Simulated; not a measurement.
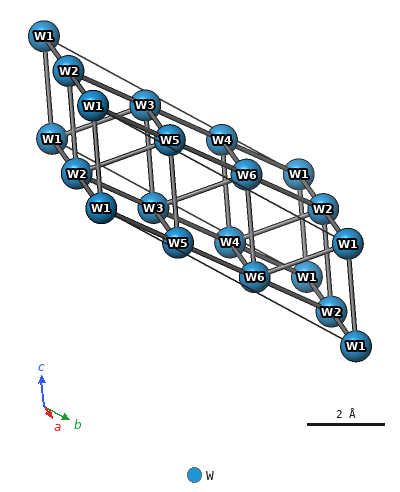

Figure 1. The structure as given in the input (ball-and-stick view of the cell of the calculation, seen slightly off an axis; atoms are numbered from 1 in the order of the input). An atom can appear more than once, as a periodic image.

Geometry relaxation of W (part 1 of 2)

- system: W (Fmmm, 6 atoms in the cell)
- method: DFT PBE, scalar-relativistic, plane waves, PAW, no spin polarisation

The structure derives from an entry of the Crystallography Open Database. It belongs to a series of runs on one base structure; here: film's bulk on the substrate's plane, third vector and atoms relaxed. Figures and captions count atoms from 1; the log counts them from 0 in places.

## The program's output
```
Engine: dft, aarch64-unknown-linux-gnu
Pseudopotentials: kind: paw
Pseudopotential: W, paw, valence charge 14, recommended cutoff 420 eV (normal), W.paw
Functional definition: PBE
  parameter kappa = 0.804
  parameter beta = 0.06672455060314922
  exchange = pbe_x(kappa = kappa, mu = beta*pi^2/3)
  correlation = pbe_c(beta = beta)
Crystal: 6 atoms, lattice volume = 100.250 Å³
Basis set: ecut = 420 eV, 1949 PW (Γ), exchange–correlation on 80×120×40 points (8 copies of the dense FFT grid, shifted against one another)
Bands: 51, of which v1, the nominal top of the filled ones, is band 42 counted from 1 (41 counted from 0)
Symmetry: 12 space group operations
Space group: Fmmm (ITA 69), of the structure as read, at distance tolerance 4.6e-5 Å
k-points: 242 of 480
Non-local potential: W, projectors of the file, l = 0: 3, l = 1: 2, l = 2: 2, l = 3: 1
PAW form: soft (Blöchl's): semilocal exchange-correlation on the pseudo side does not see the compensation charge
PAW one-centre angular grid: W, 590 points (default); XC on 64 Gauss nodes
Initial density: superposition of atomic densities (neutral atoms: chi_scale 0, normalization atom), corrected by the library's trained network
Initial wavefunctions: pseudopotential atomic-orbital guess
Functional: x = pbe(κ = 0.804, μ = 0.2195149727645171), c = pbe(β = 0.06672455060314922)
SCF iter   1: F=—  HF=-62308.375183 eV  |F-HF|=—  |Δ(HF+E_count)|=         —  Δρ=2.75e-3  dr2=2.47e-3  ethr=1.77e-3  ⟨swp⟩=4.3  Hψ=44694  notcnv=0
preconditioner: auto → Kerker (q_TF=auto, 2.649 Å⁻¹)  [metal: Δε(μ)=0.005 eV  Ē_g=4.972 eV  σ=0.100 eV  W_gap=0.03  n_scr=26 (ndim 8)  ℏωp=22.3 eV  f_vac=0.000  D(μ)=2.96/eV (n_scr^D=12)]
SCF iter   2: F=—  HF=-62308.374508 eV  |F-HF|=—  |Δ(HF+E_count)|=   6.75e-4  Δρ=1.55e-3  dr2=8.33e-4  ethr=2.94e-6  ⟨swp⟩=2.0  Hψ=22956  notcnv=0
SCF iter   3: F=—  HF=-62308.374614 eV  |F-HF|=—  |Δ(HF+E_count)|=   1.06e-4  Δρ=1.32e-4  dr2=1.05e-5  ethr=9.91e-7  ⟨swp⟩=2.5  Hψ=19396  notcnv=0
SCF iter   4: F=—  HF=-62308.374567 eV  |F-HF|=—  |Δ(HF+E_count)|=   4.69e-5  Δρ=3.04e-5  dr2=6.79e-7  ethr=1.25e-8  ⟨swp⟩=2.3  Hψ=17725  notcnv=0
iter 5 did not close the SCF: its close was put off for the readings that it lacked (scf_convergence_deferred on its scf_iter line)
SCF iter   5: F=-62308.374567 eV  HF=-62308.374567 eV  |F-HF|=3.35e-9  |Δ(HF+E_count)|=   2.48e-8  Δρ=6.13e-6  dr2=2.09e-8  ethr=8.09e-10  ⟨swp⟩=2.1  Hψ=15130  notcnv=0
SCF iter   6: F=-62308.374567 eV  HF=-62308.374567 eV  |F-HF|=2.04e-10  |Δ(HF+E_count)|=  2.33e-10  Δρ=1.11e-6  dr2=7.52e-10  ethr=2.49e-11  ⟨swp⟩=5.9  Hψ=42415  notcnv=0
SCF 1 converged in 6 iterations: F = -62308.374567 eV  dr2 = 7.52e-10
  greatest PAW one-centre occupation: 1.000 electrons in one spin orbital (limit 2), on the W atom at site 5 (counted from 0), in its partial waves of l = 0
relax step   1: F+E_penalty+E_count = -62308.37456701 eV  Δ(F+E_penalty+E_count) = +0.000e0 eV  max|allowed force component| = 5.429e-26 eV/Å  Δτ_max = 0.0000 Å  P = -8.111 GPa  Ω = 100.250 Å³  fix = [a, b, gamma]  reactions: a -15.282, b -16.092 GPa; gamma -0.145 GPa/rad  (6 SCF iters, dr2 threshold 1.00e-7 eV, accepted)
Crystal: 6 atoms, lattice volume = 104.629 Å³
Basis set: ecut = 420 eV, 2065 PW (Γ), exchange–correlation on 80×120×40 points (8 copies of the dense FFT grid, shifted against one another)
Initial density: handed on by an earlier stage of this run
Initial wavefunctions: those handed on with the density
iter 1 solved again at ethr=2.51e-5 eV; its pass at ethr=3.10e-3 eV (dr2=2.11e-2 eV) is discarded
SCF iter   1: F=—  HF=-62308.304824 eV  |F-HF|=—  |Δ(HF+E_count)|=         —  Δρ=6.07e-3  dr2=2.23e-2  ethr=2.51e-5  ⟨swp⟩=2.1  Hψ=62549  notcnv=0
preconditioner: auto → Kerker (q_TF=auto, 2.630 Å⁻¹)  [metal: Δε(μ)=0.006 eV  Ē_g=4.766 eV  σ=0.100 eV  W_gap=0.03  n_scr=28 (ndim 8)  ℏωp=21.8 eV  f_vac=0.000  D(μ)=2.51/eV (n_scr^D=12)]
SCF iter   2: F=—  HF=-62308.301676 eV  |F-HF|=—  |Δ(HF+E_count)|=   3.15e-3  Δρ=3.56e-3  dr2=8.07e-3  ethr=2.51e-5  ⟨swp⟩=1.0  Hψ=12343  notcnv=0
SCF iter   3: F=—  HF=-62308.299923 eV  |F-HF|=—  |Δ(HF+E_count)|=   1.75e-3  Δρ=3.10e-4  dr2=4.34e-5  ethr=9.61e-6  ⟨swp⟩=2.0  Hψ=15872  notcnv=0
SCF iter   4: F=—  HF=-62308.299930 eV  |F-HF|=—  |Δ(HF+E_count)|=   7.75e-6  Δρ=3.79e-5  dr2=6.72e-7  ethr=5.17e-8  ⟨swp⟩=2.9  Hψ=24067  notcnv=0
SCF iter   5: F=-62308.299931 eV  HF=-62308.299931 eV  |F-HF|=8.09e-9  |Δ(HF+E_count)|=   2.26e-7  Δρ=6.19e-6  dr2=1.63e-8  ethr=7.14e-10  ⟨swp⟩=6.8  Hψ=46223  notcnv=0
the search or the solves at the SCF's close seem to have found levels that the self-consistency loop had missed (the run counts 18). By its estimate they hold under 1e-12 electrons; where the run keeps them, the occupations were computed again with them
SCF 2 converged in 5 iterations: F = -62308.299931 eV  dr2 = 1.63e-8
relax step   2: F+E_penalty+E_count = -62308.29993072 eV  Δ(F+E_penalty+E_count) = +7.464e-2 eV  max|allowed force component| = 2.760e-26 eV/Å  Δτ_max = 0.0000 Å  P = -19.480 GPa  Ω = 104.629 Å³  energy of the carried Pulay correction = -1.832e-3 eV  fix = [a, b, gamma]  (5 SCF iters, dr2 threshold 6.00e-7 eV, rejected (line search))
Crystal: 6 atoms, lattice volume = 101.899 Å³
Basis set: ecut = 420 eV, 2023 PW (Γ), exchange–correlation on 80×120×40 points (8 copies of the dense FFT grid, shifted against one another)
iter 1 solved again at ethr=9.17e-6 eV; its pass at ethr=3.10e-3 eV (dr2=7.71e-3 eV) is discarded
SCF iter   1: F=—  HF=-62308.408270 eV  |F-HF|=—  |Δ(HF+E_count)|=         —  Δρ=3.74e-3  dr2=8.07e-3  ethr=9.17e-6  ⟨swp⟩=1.8  Hψ=62870  notcnv=0
preconditioner: auto → Kerker (q_TF=auto, 2.642 Å⁻¹)  [metal: Δε(μ)=0.003 eV  Ē_g=4.891 eV  σ=0.100 eV  W_gap=0.02  n_scr=26 (ndim 8)  ℏωp=22.1 eV  f_vac=0.000  D(μ)=2.96/eV (n_scr^D=12)]
SCF iter   2: F=—  HF=-62308.407084 eV  |F-HF|=—  |Δ(HF+E_count)|=   1.19e-3  Δρ=2.19e-3  dr2=2.94e-3  ethr=9.17e-6  ⟨swp⟩=1.0  Hψ=12342  notcnv=0
SCF iter   3: F=—  HF=-62308.406412 eV  |F-HF|=—  |Δ(HF+E_count)|=   6.72e-4  Δρ=1.86e-4  dr2=1.55e-5  ethr=3.50e-6  ⟨swp⟩=2.0  Hψ=15895  notcnv=0
SCF iter   4: F=—  HF=-62308.406413 eV  |F-HF|=—  |Δ(HF+E_count)|=   9.79e-7  Δρ=2.32e-5  dr2=2.19e-7  ethr=1.84e-8  ⟨swp⟩=2.8  Hψ=23370  notcnv=0
SCF iter   5: F=—  HF=-62308.406412 eV  |F-HF|=—  |Δ(HF+E_count)|=   1.27e-6  Δρ=3.65e-6  dr2=5.57e-9  ethr=2.61e-10  ⟨swp⟩=1.5  Hψ=14549  notcnv=0
SCF iter   6: F=-62308.406412 eV  HF=-62308.406412 eV  |F-HF|=1.46e-11  |Δ(HF+E_count)|=   3.03e-9  Δρ=5.24e-7  dr2=1.31e-10  ethr=1.00e-12  ⟨swp⟩=6.5  Hψ=47664  notcnv=0
the search or the solves at the SCF's close seem to have found levels that the self-consistency loop had missed (the run counts 16). By its estimate they hold under 1e-12 electrons; where the run keeps them, the occupations were computed again with them
SCF 3 converged in 6 iterations: F = -62308.406412 eV  dr2 = 1.31e-10
relax step   3: F+E_penalty+E_count = -62308.40641156 eV  Δ(F+E_penalty+E_count) = -3.184e-2 eV  max|allowed force component| = 1.459e-26 eV/Å  Δτ_max = 0.0000 Å  P = -12.782 GPa  Ω = 101.899 Å³  energy of the carried Pulay correction = -6.992e-4 eV  fix = [a, b, gamma]  reactions: a -18.497, b -19.309 GPa; gamma +0.236 GPa/rad  (6 SCF iters, accepted)
Crystal: 6 atoms, lattice volume = 101.783 Å³
Basis set: ecut = 420 eV, 2021 PW (Γ), exchange–correlation on 80×120×40 points (8 copies of the dense FFT grid, shifted against one another)
iter 1 solved again at ethr=3.63e-8 eV; its pass at ethr=3.10e-3 eV (dr2=3.05e-5 eV) is discarded
SCF iter   1: F=—  HF=-62308.406611 eV  |F-HF|=—  |Δ(HF+E_count)|=         —  Δρ=2.77e-4  dr2=3.49e-5  ethr=3.63e-8  ⟨swp⟩=3.3  Hψ=57811  notcnv=0
preconditioner: auto → Kerker (q_TF=auto, 2.642 Å⁻¹)  [metal: Δε(μ)=0.003 eV  Ē_g=4.897 eV  σ=0.100 eV  W_gap=0.01  n_scr=26 (ndim 8)  ℏωp=22.1 eV  f_vac=0.000  D(μ)=2.96/eV (n_scr^D=12)]
SCF iter   2: F=—  HF=-62308.406602 eV  |F-HF|=—  |Δ(HF+E_count)|=   8.29e-6  Δρ=1.61e-4  dr2=1.26e-5  ethr=3.63e-8  ⟨swp⟩=1.0  Hψ=12342  notcnv=0
SCF iter   3: F=-62308.406600 eV  HF=-62308.406600 eV  |F-HF|=1.69e-8  |Δ(HF+E_count)|=   1.96e-6  Δρ=1.51e-5  dr2=1.37e-7  ethr=7.14e-10  ⟨swp⟩=4.7  Hψ=47996  notcnv=0
SCF 4 converged in 3 iterations: F = -62308.406600 eV  dr2 = 1.37e-7
relax step   4: F+E_penalty+E_count = -62308.40660047 eV  Δ(F+E_penalty+E_count) = -1.889e-4 eV  max|allowed force component| = 2.050e-26 eV/Å  Δτ_max = 0.0000 Å  P = -12.471 GPa  Ω = 101.783 Å³  energy of the carried Pulay correction = -6.502e-4 eV  fix = [a, b, gamma]  reactions: a -18.278, b -19.089 GPa; gamma +0.209 GPa/rad  (3 SCF iters, dr2 threshold 6.00e-7 eV, accepted)
Crystal: 6 atoms, lattice volume = 101.772 Å³
iter 1 solved again at ethr=8.75e-9 eV; its pass at ethr=3.10e-3 eV (dr2=7.35e-6 eV) is discarded
SCF iter   1: F=—  HF=-62308.406714 eV  |F-HF|=—  |Δ(HF+E_count)|=         —  Δρ=1.49e-4  dr2=8.51e-6  ethr=8.75e-9  ⟨swp⟩=3.3  Hψ=57712  notcnv=0
preconditioner: auto → Kerker (q_TF=auto, 2.642 Å⁻¹)  [metal: Δε(μ)=0.002 eV  Ē_g=4.898 eV  σ=0.100 eV  W_gap=0.01  n_scr=26 (ndim 8)  ℏωp=22.1 eV  f_vac=0.000  D(μ)=2.96/eV (n_scr^D=12)]
SCF iter   2: F=—  HF=-62308.406708 eV  |F-HF|=—  |Δ(HF+E_count)|=   5.25e-6  Δρ=8.51e-5  dr2=2.95e-6  ethr=8.75e-9  ⟨swp⟩=1.0  Hψ=12342  notcnv=0
SCF iter   3: F=-62308.406708 eV  HF=-62308.406708 eV  |F-HF|=5.56e-9  |Δ(HF+E_count)|=   3.78e-7  Δρ=8.01e-6  dr2=4.08e-8  ethr=1.54e-10  ⟨swp⟩=4.1  Hψ=44818  notcnv=0
the search or the solves at the SCF's close seem to have found levels that the self-consistency loop had missed (the run counts 3). By its estimate they hold under 1e-12 electrons; where the run keeps them, the occupations were computed again with them
SCF 5 converged in 3 iterations: F = -62308.406708 eV  dr2 = 4.08e-8
relax step   5: F+E_penalty+E_count = -62308.40670800 eV  Δ(F+E_penalty+E_count) = -1.075e-4 eV  max|allowed force component| = 4.937e-26 eV/Å  Δτ_max = 0.0000 Å  P = -12.443 GPa  Ω = 101.772 Å³  energy of the carried Pulay correction = -6.457e-4 eV  fix = [a, b, gamma]  reactions: a -18.256, b -19.075 GPa; gamma +0.210 GPa/rad  (3 SCF iters, dr2 threshold 1.29e-7 eV, accepted)
Initial wavefunctions: pseudopotential atomic-orbital guess (no wavefunctions were taken with the density)
iter 1 solved again at ethr=5.92e-9 eV; its pass at ethr=3.10e-3 eV (dr2=4.98e-6 eV) is discarded
SCF iter   1: F=—  HF=-62308.407318 eV  |F-HF|=—  |Δ(HF+E_count)|=         —  Δρ=1.56e-4  dr2=8.45e-7  ethr=5.92e-9  ⟨swp⟩=4.2  Hψ=82558  notcnv=0
SCF iter   2: F=—  HF=-62308.407340 eV  |F-HF|=—  |Δ(HF+E_count)|=   2.19e-5  Δρ=7.98e-5  dr2=2.31e-7  ethr=1.01e-9  ⟨swp⟩=1.0  Hψ=12342  notcnv=0
SCF iter   3: F=—  HF=-62308.407349 eV  |F-HF|=—  |Δ(HF+E_count)|=   8.97e-6  Δρ=1.72e-6  dr2=1.37e-9  ethr=2.75e-10  ⟨swp⟩=2.0  Hψ=22478  notcnv=0
SCF iter   4: F=-62308.407349 eV  HF=-62308.407349 eV  |F-HF|=7.28e-12  |Δ(HF+E_count)|=  6.33e-10  Δρ=2.66e-7  dr2=4.77e-11  ethr=1.00e-12  ⟨swp⟩=6.3  Hψ=43664  notcnv=0
SCF 6 converged in 4 iterations: F = -62308.407349 eV  dr2 = 4.77e-11
relax step   6: F+E_penalty+E_count = -62308.40734870 eV  Δ(F+E_penalty+E_count) = -6.407e-4 eV  max|allowed force component| = 2.810e-26 eV/Å  Δτ_max = 0.0000 Å  P = -12.445 GPa  Ω = 101.772 Å³  fix = [a, b, gamma]  reactions: a -18.259, b -19.078 GPa; gamma +0.210 GPa/rad  stress off target by 4.40e-3 GPa on what of the cell is left free  SCF on the basis re-selected at this cell (its energy is not comparable with the rows above)  (4 SCF iters)
```

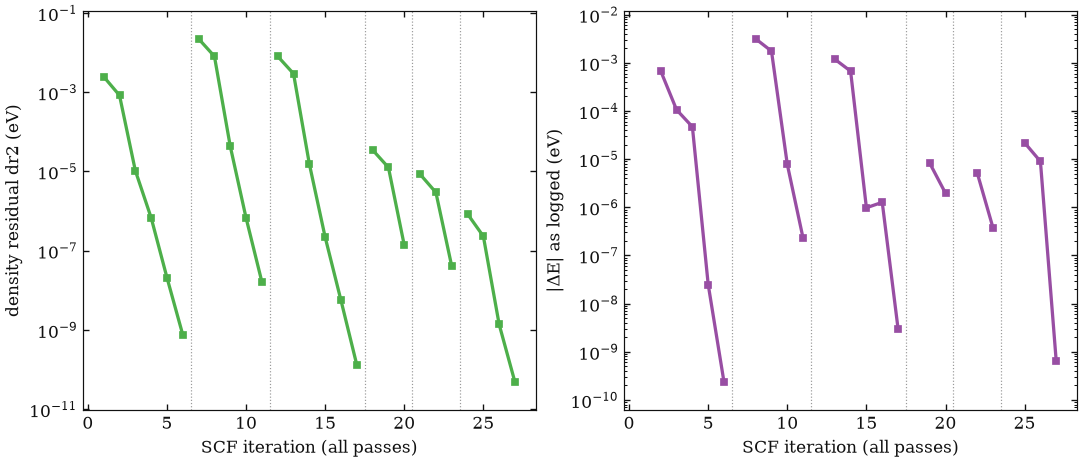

Figure 2. Convergence of the self-consistent field: density residual dr2 and size of the energy change against the SCF iteration. The dotted lines part the SCF passes of the relaxation: geometry steps, rejected trials and re-solves on a re-selected basis. The 6 passes take 3 to 6 iterations each, 27 in all.

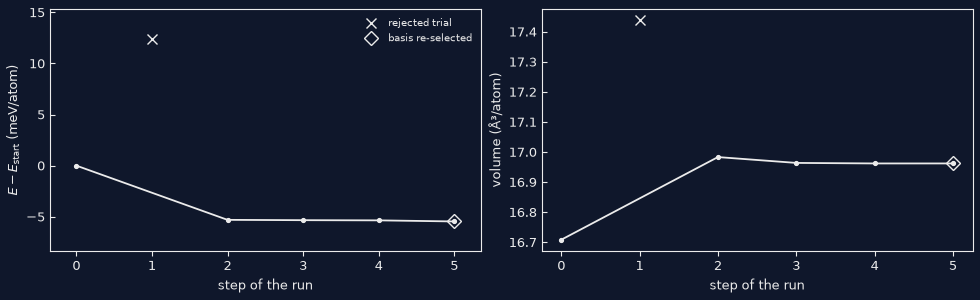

Figure 3. Progress of the relaxation, step by step (the first geometry is step 0 here and step 1 in the log).

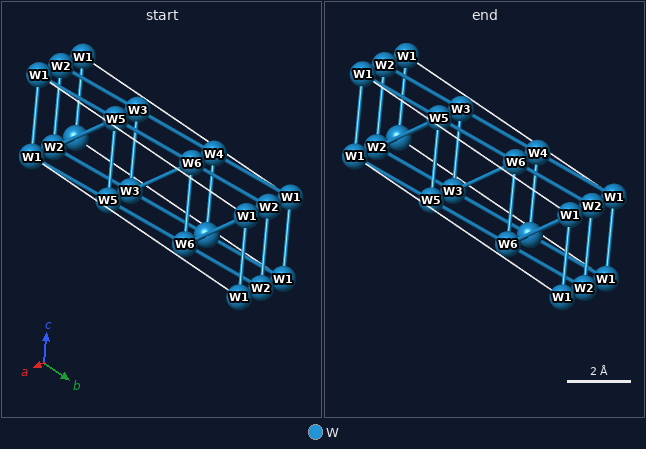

Figure 4. Before (left) and after (right) the relaxation, at one scale (ball-and-stick view of the cell of the calculation, seen slightly off an axis). No atom moves by more than 0.005 Å relative to the cell. The volume changes by +1.5 %, with a stays at 5.761 Å, b stays at 8.147 Å, c 2.707 → 2.732 Å (+0.9 %), α 120.1° → 119.8°, β 110.8° → 110.6°. Distances before and after: W1–W1 2.707 → 2.732 Å. The space group, which depends on the tolerance, stays Fmmm (No. 69). After 4 geometry steps the energy has fallen by 5.4 meV per atom. All forces vanish by symmetry, so only the cell relaxes. The pressure goes from −8.11 to −12.45 GPa. The line search rejected the trial step at point 1 (counted from 0) and went back. A last SCF at the same geometry on a re-selected plane-wave basis shifts the energy by −0.1 meV per atom. (Atoms are counted from 1 in the order of the input.)

Timing: the PBE cell relaxation behind this (6 atoms in its input) took 57 s of wall time on 8 threads of Arm Neoverse V1, with a peak memory of 1.2 GiB. The command was `dft run input.yaml --threads 8 --pin off --max-ram 20480MiB --backend cpu --events-out ev --progress --plain --runs-dir out`. The host was shared with other jobs. The program was a development build.
